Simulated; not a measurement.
# SiO2: rattled cells, part 2 of 2

Aim: for SiO2, see what random moves of the atoms cost.

DFT PBE, scalar-relativistic, plane waves, PAW. The steps go on from the part before.

## 7. Point rms move = 0.172 Å

The COD cell was measured well above room temperature, so it is larger than a cold one.

input.yaml reads:

```yaml
crystal:
  lattice:
    - [5.1277116004, 0.0336054186, -0.014989152]
    - [-2.534752654, 4.4413422522, 0.0302941033]
    - [-0.0163979257, 0.0288009665, 5.5664011223]
  atoms:
    - { symbol: Si, position: [0.4962872661, 0.0047444234, -0.0017297809] }
    - { symbol: Si, position: [0.5223076518, 0.4909290353, 0.3037901566] }
    - { symbol: Si, position: [-0.0091486377, 0.553506466, 0.6979199351] }
    - { symbol: O, position: [0.403738098, 0.1842628948, 0.1569357605] }
    - { symbol: O, position: [0.1836075693, 0.3839333701, 0.5152613323] }
    - { symbol: O, position: [0.8039643816, 0.2095747024, 0.8496269092] }
    - { symbol: O, position: [0.5847597626, 0.7804812533, 0.1346173998] }
    - { symbol: O, position: [0.79308541, 0.5921591405, 0.5012358345] }
    - { symbol: O, position: [0.2213984983, 0.8004087142, 0.842342453] }
basis:
  ecutwfc: 420
kpoints:
  mp_grid: { grid: [6, 6, 4] }
hamiltonian:
  xc: pbe
scf:
  occupations: { method: gaussian, width: 0.05 }
output:
  forces: true
  stress: true
  eigenvalues: true
```

Launch:

```console
> dft run input.yaml --threads 2 --pin off --max-ram 5120MiB --backend cpu --events-out ev --progress --plain --runs-dir out
```

Standard output (excerpt; [...] marks lines left out):

```text
[...]
SCF converged after 8 iterations
Free energy (F): -5318.741111 eV
[...]
E sigma→0 (E₀):  -5318.741111 eV
Fermi energy:    4.762376 eV
[...]
--- Forces (eV/Å), atoms counted from 1 ---
  atom   1  Si     5.02374635    -0.16279325    -1.40891014
  atom   2  Si    -4.99840793     0.72920489     4.10094452
  atom   3  Si     3.38967326    -9.33601148    -4.48655372
  atom   4  O     -2.14226351     2.64712935     2.86827066
  atom   5  O      1.02955444     2.35405269    -1.18044623
  atom   6  O     -1.09002232     2.52338612    -0.62639238
  atom   7  O      1.18163114    -1.71384747     1.25088469
  atom   8  O     -1.61769818     0.41631754    -1.54723822
[...]
--- Stress (GPa, compression-positive) ---
       -0.791808       1.915691       9.038124
        1.915669       5.048557      10.139348
        9.038116      10.139347       4.025125
  P = ⅓ Tr σ = 2.7606 GPa (27.606 kbar)
--- Band table (eV; the first three rows and the last of 76) ---
[...]
```

Run time: 15 s. Hardware: 2 threads of Arm Neoverse V1, shared host; peak memory 0.48 GiB.

## 8. A run with other settings

input.yaml, as its differences from that of step 7:

```diff
@@ -6,3 +6,3 @@
   atoms:
-    - { symbol: Si, position: [0.4962872661, 0.0047444234, -0.0017297809] }
+    - { symbol: Xx, position: [0.4962872661, 0.0047444234, -0.0017297809] }
     - { symbol: Si, position: [0.5223076518, 0.4909290353, 0.3037901566] }
@@ -23,5 +23,6 @@
   occupations: { method: gaussian, width: 0.05 }
+  max_iter: 80
 output:
   forces: true
+  eigenvalues: true
   stress: true
-  eigenvalues: true
```

Launch:

```console
> dft run input.yaml --threads 2 --pin off --max-ram 5120MiB --backend cpu --events-out ev --progress --plain --runs-dir out
```

Standard output:

```text
Error: YAML parse error: error: line 7 column 17: `Xx` is not an element symbol (H … Og, case-exact)
 --> <input>:7:17
  |
5 |     - [-0.0163979257, 0.0288009665, 5.5664011223]
6 |   atoms:
7 |     - { symbol: Xx, position: [0.4962872661, 0.0047444234, -0.0017297809] }
  |                 ^ `Xx` is not an element symbol (H … Og, case-exact)
8 |     - { symbol: Si, position: [0.5223076518, 0.4909290353, 0.3037901566] }
9 |     - { symbol: Si, position: [-0.0091486377, 0.553506466, 0.6979199351] }
  |
```

It took 0.02 s on 2 threads of Arm Neoverse V1, shared host; peak memory 0.02 GiB.

## 9. Why it ended so

The program refused the input before any cycle. It says: «line 7 column 17: `Xx` is not an element symbol (H … Og, case-exact)»

One of the atoms is labelled with something that isn't a chemical symbol in the accepted spelling.

Fix: mend the symbol.

## 10. At rms move = 0.155 Å

input.yaml reads:

```yaml
crystal:
  lattice:
    - [5.1048960568, 0.0, 0.0]
    - [-2.5524480284, 4.4209696688, 0.0]
    - [0.0, 0.0, 5.5846859316]
  atoms:
    - { symbol: Si, position: [0.5413147119, 0.0156006836, 0.0085715656] }
    - { symbol: Si, position: [0.5240008374, 0.5010701881, 0.3246097437] }
    - { symbol: Si, position: [0.0307510651, 0.5328744794, 0.6542629006] }
    - { symbol: O, position: [0.3962344215, 0.1862664625, 0.155457526] }
    - { symbol: O, position: [0.1953655234, 0.423435792, 0.4973215481] }
    - { symbol: O, position: [0.7605625892, 0.1684283931, 0.8469677475] }
    - { symbol: O, position: [0.5988272902, 0.797770997, 0.1812281725] }
    - { symbol: O, position: [0.7583199701, 0.6000530271, 0.4941708782] }
    - { symbol: O, position: [0.1946235912, 0.7744999772, 0.8374099179] }
basis:
  ecutwfc: 420
kpoints:
  mp_grid: { grid: [6, 6, 4] }
hamiltonian:
  xc: pbe
scf:
  occupations: { method: gaussian, width: 0.05 }
output:
  forces: true
  stress: true
  eigenvalues: true
```

Launch:

```console
> dft run input.yaml --threads 2 --pin off --max-ram 5120MiB --backend cpu --events-out ev --progress --plain --runs-dir out
```

Standard output (excerpt; [...] marks lines left out):

```text
Warning: RAYON_NUM_THREADS=2 ignored (pool sized by the plan → 2); use --threads N
[...]
[... 4 set-up lines as earlier in the session ...]
[...]
Crystal: 9 atoms, lattice volume = 126.038 Å³
Basis set: ecut = 420 eV, 2485 PW (Γ), exchange–correlation on 72×72×80 points (8 copies of the dense FFT grid, shifted against one another)
Bands: 33, of which v1, the nominal top of the filled ones, is band 24 counted from 1 (23 counted from 0)
[... 2 set-up lines as earlier in the session ...]
k-points: 76 of 144 (time reversal used)
[...]
SCF iter   7: F=-5316.742771 eV  HF=-5316.742771 eV  |F-HF|=3.14e-8  |Δ(HF+E_count)|=   7.64e-8  Δρ=5.69e-6  dr2=3.57e-8  ethr=2.08e-10  ⟨swp⟩=10.8  Hψ=11821  notcnv=0
[...]
SCF converged after 7 iterations
Free energy (F): -5316.742771 eV
[...]
E sigma→0 (E₀):  -5316.742771 eV
Fermi energy:    4.145580 eV
[...]
--- Forces (eV/Å), atoms counted from 1 ---
  atom   1  Si   -11.54136088   -10.66719575    10.08621810
  atom   2  Si    -9.86275372    -5.23108014    -6.59206279
  atom   3  Si    -5.52378227    -3.46455686     0.30250091
  atom   4  O     -0.18433829     2.17726292     1.88124100
  atom   5  O      3.80753461    -1.16820862    -3.68074723
  atom   6  O     10.74897496    12.32139479   -14.22187531
  atom   7  O     -0.54813668     0.45186308    -1.05109945
  atom   8  O     11.62805604     2.04566312     9.71958540
[...]
--- Stress (GPa, compression-positive) ---
       15.770464       9.114342      -5.187737
        9.114350       8.915255      -2.339817
       -5.187719      -2.339810      26.318947
  P = ⅓ Tr σ = 17.0016 GPa (170.016 kbar)
--- Band table (eV; the first three rows and the last of 76) ---
[...]
```

Wall time 14 s (2 threads of Arm Neoverse V1, shared host); peak memory 0.48 GiB.

## 11. The same system, input altered

input.yaml, as its differences from that of step 10:

```diff
@@ -16,3 +16,3 @@
 basis:
-  ecutwfc: 420
+  ecutwfc: "50 eV"
 kpoints:
@@ -23,5 +23,6 @@
   occupations: { method: gaussian, width: 0.05 }
+  max_iter: 60
 output:
   forces: true
+  eigenvalues: true
   stress: true
-  eigenvalues: true
```

Launch:

```console
> dft run input.yaml --threads 2 --pin off --max-ram 5120MiB --backend cpu --events-out ev --progress --plain --runs-dir out
```

Standard output (excerpt; [...] marks lines left out):

```text
Warning: basis.ecutwfc = 50 eV is below the records' recommended 420 eV, and the density's cutoff is lower with it unless basis.ecutrho_ratio is high enough to keep the records' density cutoff: compare with a run at a higher cutoff
Warning: RAYON_NUM_THREADS=2 ignored (pool sized by the plan → 2); use --threads N
[...]
[... 4 set-up lines as earlier in the session ...]
[...]
Crystal: 9 atoms, lattice volume = 126.038 Å³
Basis set: ecut = 50 eV, 85 PW (Γ), exchange–correlation on 24×24×30 points (8 copies of the dense FFT grid, shifted against one another)
Bands: 33, of which v1, the nominal top of the filled ones, is band 24 counted from 1 (23 counted from 0)
[... 2 set-up lines as earlier in the session ...]
k-points: 76 of 144 (time reversal used)
[...]
SCF iter   1: F=—  HF=-4969.554532 eV  |F-HF|=—  |Δ(HF+E_count)|=         —  Δρ=7.06e-1  dr2=5.27e2  ethr=1.77e-3  ⟨swp⟩=1.0  Hψ=7693  notcnv=0
[...]
SCF iter   9: F=-4607.362401 eV  HF=-4607.362401 eV  |F-HF|=6.67e-9  |Δ(HF+E_count)|=   1.75e-7  Δρ=2.47e-6  dr2=1.19e-8  ethr=2.08e-10  ⟨swp⟩=11.6  Hψ=11591  notcnv=0
[...]
SCF converged after 9 iterations
Free energy (F): -4607.362401 eV
[...]
E sigma→0 (E₀):  -4607.362401 eV
Fermi energy:    9.120436 eV
[...]
--- Forces (eV/Å), atoms counted from 1 ---
  atom   1  Si   -35.51555366   -32.25992012    29.19593484
  atom   2  Si   -29.72639400   -30.67048593   -24.19794782
  atom   3  Si   -31.48707030   -18.12579412    -2.06301479
  atom   4  O    -19.03984936    -3.38664631     3.29186330
  atom   5  O     25.68015209   -16.37740681   -21.06651185
  atom   6  O     44.66854143    41.40923990   -55.74817415
  atom   7  O      6.49143012     9.19933694     1.03242367
  atom   8  O     37.37756103    21.76062593    41.51303013
[...]
--- Stress (GPa, compression-positive) ---
      197.939014       7.775467     -22.142430
        7.775467     179.004015      21.880286
      -22.142430      21.880288     235.776798
  P = ⅓ Tr σ = 204.2399 GPa (2042.399 kbar)
--- Band table (eV; the first three rows and the last of 76) ---
[...]
```

Run time: 1.9 s. Hardware: 2 threads of Arm Neoverse V1, shared host; peak memory 0.27 GiB.

## 12. A look at that input

This run ends as converged, with warnings (cutoff below recommended). It gives a pressure of 204 GPa and a largest force of 82.6 eV/Å, far from the sound run.

Look at the input: basis.ecutwfc is 50 eV. The cutoff lies far under what these potentials need. The potentials' recommended cutoff is 420 eV.

To undo it: set basis.ecutwfc to 420.

| run | ending | energy change | pressure (GPa) | gap (eV) | force (eV/Å) | cycles | time |
| --- | --- | --- | --- | --- | --- | --- | --- |
| step 10 | converged | 0 | 17.0 | 5.16 | 21.67 | 7 | 14 s |
| altered | converged | +78.82 eV/atom | 204.2 | 0.54 | 82.57 | 9 | 1.9 s |

Changing the cutoff moves the energy by +78.82 eV/atom, and the pressure goes from 17.0 to 204.2 GPa, the gap on the mesh goes from 5.16 to 0.54 eV and the largest force goes from 21.67 to 82.57 eV/Å. The lower cutoff gives the higher energy: the smaller basis describes the state less well. The log warns that the cutoff is under what these potentials recommend, so the shift is basis error. Cost: 9 SCF cycles against 7, 1.9 s against 14 s.

## 13. All points together

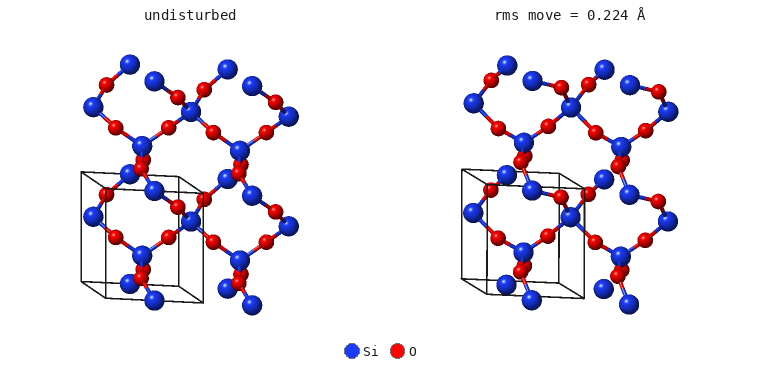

The undisturbed cell and the costliest point of the scan, at one scale, with neighbouring cells.

All points in order; energies are free energies above the reference cell:

| rms move (Å) | ΔE (meV/atom) | largest force (eV/Å) | shortest distance (Å) | pressure (GPa) | gap on the mesh (eV) |
| --- | --- | --- | --- | --- | --- |
| 0.000 | 0.0 | 0.00 | 1.62 | 0.0 | 5.55 |
| 0.060 | 51.2 | 3.47 | 1.56 | 0.7 | 5.22 |
| 0.155 | 605.5 | 21.67 | 1.34 | 17.0 | 5.16 |
| 0.172 | 383.5 | 10.90 | 1.48 | 2.8 | 3.20 |
| 0.224 | 1086.3 | 33.26 | 1.27 | 29.1 | 3.27 |

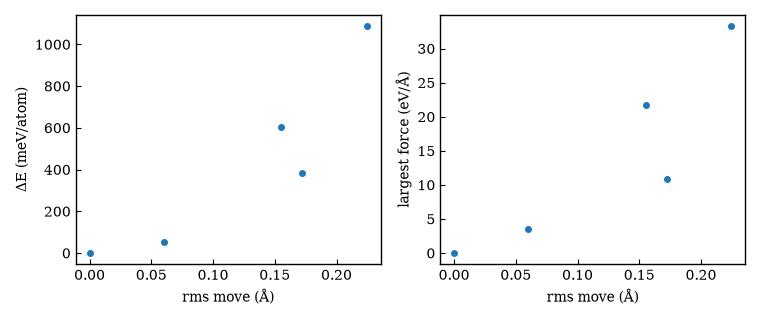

ΔE and largest force along the scan.

## 14. Outcome

What follows sums up all 2 parts.

| quantity | value |
| --- | --- |
| costliest cell | 1086.3 meV/atom at an rms move of 0.224 Å |
| step 5, run with ecutwfc 250 eV, preconditioner kerker_dos (against step 4) | +1.26 eV/atom; the pressure goes from 0.7 to 2.6 GPa; the gap on the mesh goes from 5.22 to 5.05 eV |
| step 8, run with an altered structure (against step 7) | refused |
| step 11, run with ecutwfc 50 eV (against step 10) | converged, 9 SCF cycles; not a sound result |

In words: The cost runs from 51.2 to 1086.3 meV/atom. Energy over the square of the rms move lies between 12.9 and 25.1 eV/Å² per atom; a harmonic solid under isotropic random moves would keep it roughly constant, while strain and close contacts change it. The gap on the mesh stays between 3.20 and 5.55 eV. Where forces pass 15 eV/Å atoms stand far too close, the PAW spheres overlap strongly and those numbers are rough.
